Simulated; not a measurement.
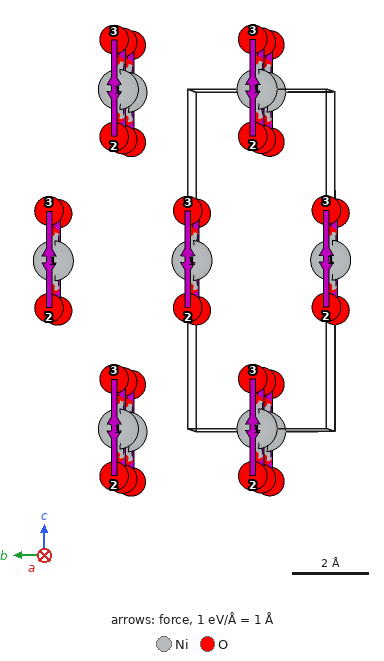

Starting geometry of a crystal of NiO$_{2}$ (set up in Immm) (coarse preliminary run) with the computed forces as purple arrows. A ball-and-stick model of the conventional cell (2 times the calculation's cell), repeated 1 × 2 × 1 with one cell outlined, seen from a free direction. Lengths and directions refer to the drawn axes.

Case: 2 of 2 Li taken out, relaxed.

Level of theory: DFT PBE+U+D3(BJ), scalar-relativistic, plane waves, PAW.

Input
```yaml
crystal:
  lattice:
    - [-1.3951657419, 1.839195736, 4.4890622073]
    - [1.3951657419, -1.839195736, 4.4890622073]
    - [1.3951657419, 1.839195736, -4.4890622073]
  atoms:
    - { symbol: Ni, position: [0.5, 0.0, 0.5], spin: 1.19 }
    - { symbol: O, position: [0.3569714524, 0.3569714524, 0.0], spin: 0.4 }
    - { symbol: O, position: [0.6430285476, 0.6430285476, 0.0], spin: 0.4 }
basis:
  ecutwfc: 420
kpoints:
  mp_grid: { grid: [8, 8, 8] }
hamiltonian:
  xc: pbe
  dispersion: d3bj
  hubbard: { sites: [{ species: Ni, l: d, u_eff: 6.2 }] }
scf:
  occupations: { method: gaussian, width: 0.1 }
output:
  forces: true
  stress: true
  eigenvalues: true
  populations: true
magnetization:
  spin_polarized: true
relax:
  adjacent_minimum: "off"
  f_tol: 0.05
  max_steps: 60
  cell: { stress_tol: 0.5 }
```

Run as
```bash
dft run input.yaml --threads 2 --pin off --max-ram 5120MiB --backend cpu --events-out ev --progress --plain --runs-dir out
```

Question: Is this structure relaxed? If not, where do the atoms go?

Answer: It isn't relaxed: the largest force vector, on O atoms, is 1.72 eV/Å. Measured relative to the changing cell, the final displacements run against the starting forces (cosine between the two patterns −1.00). The energy falls by 0.400 eV per cell of the calculation in 18 accepted moves (23 points after the start). Largest force component: 1.7 eV/Å at the start, 0.0026 eV/Å at the end. Pressure: −9.02 GPa at the start and 0.15 GPa at the end. The SCF was repeated 5 times at an unchanged geometry on a basis and grid sized afresh for the cell, which shifted the energy by 26.8 meV per cell of the calculation at most. The largest moves relative to the cell, 0.43 Å, are those of O2 and O3. O2 goes along −c. Ni stays in place. The volume changes by −21.6 %, with a 2.790 → 2.791 Å (0.0 %), b 3.678 → 4.884 Å (+32.8 %), c 8.978 → 5.299 Å (−41.0 %). Among the contacts that change: Ni1–O2 1.896 → 1.834 Å. Among the angles between lasting bonds that change: O2–Ni1–O3 85.3° → 80.9°, Ni1–O2–Ni1 94.7° → 99.1°, O2–Ni1–O2 94.7° → 99.1°. The space group stays Immm (No. 71). Cost: 3 min on 2 threads of Arm Neoverse V1, with other jobs on the host, peak memory 0.56 GiB.
